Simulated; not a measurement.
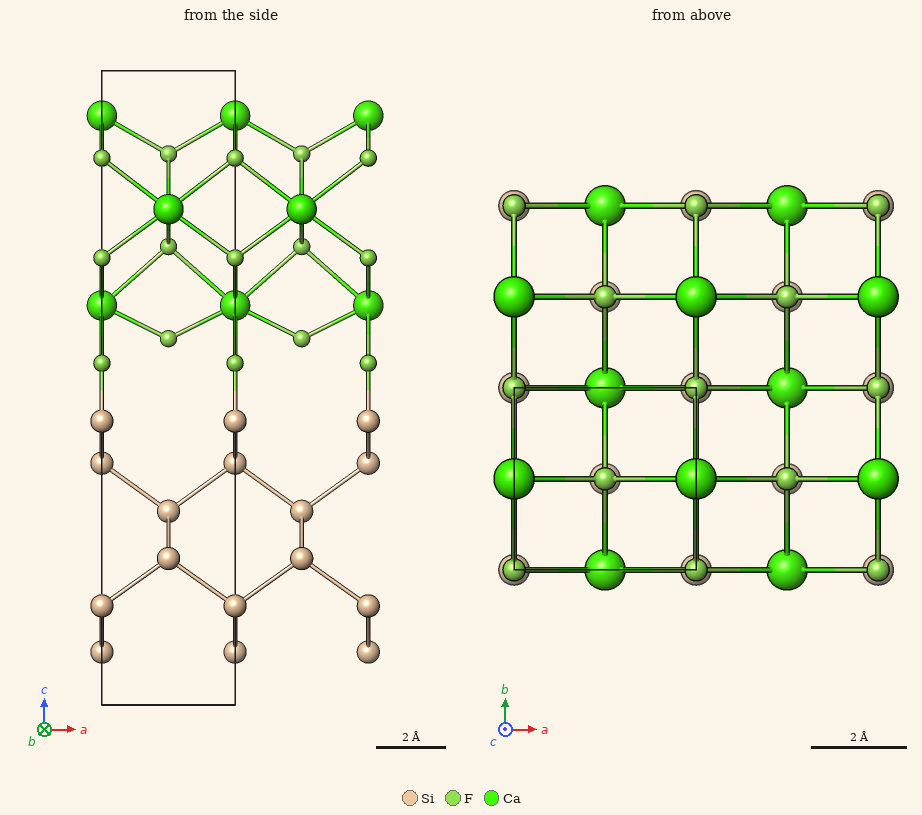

A ball-and-stick picture of a periodic stack of two materials, seen from the side and from above; the box is the simulation cell in a reduced setting, and 2×2 cells are drawn in the plane (a layer on the cell's face shows at both ends).

**Which crystals and which planes make up the interface?**

Si (1 0 0) (Fd-3m, 6 atoms) and CaF2 (1 0 0) (Fm-3m, 9 atoms).

**Give the in-plane cell and the period of the stack.**

The in-plane vectors are 3.87 and 3.87 Å long, those of Si, to which CaF2 is strained; the stack repeats after 18.4 Å.

The atoms and the stacking vector were relaxed with the program, DFT PBE, scalar-relativistic, plane waves, PAW, the in-plane cell held. The two parents, named as they started, are listed structures, not always the stable forms, and thin layers can change their stacking on relaxation.

Timing: the PBE cell relaxation behind this (15 atoms in its input) took 13 min on 4 threads of Intel Xeon at 2.5 GHz (Skylake/Cascade Lake), with a peak memory of 1.1 GiB. The host was shared, so the time is rough. The program was a development build.
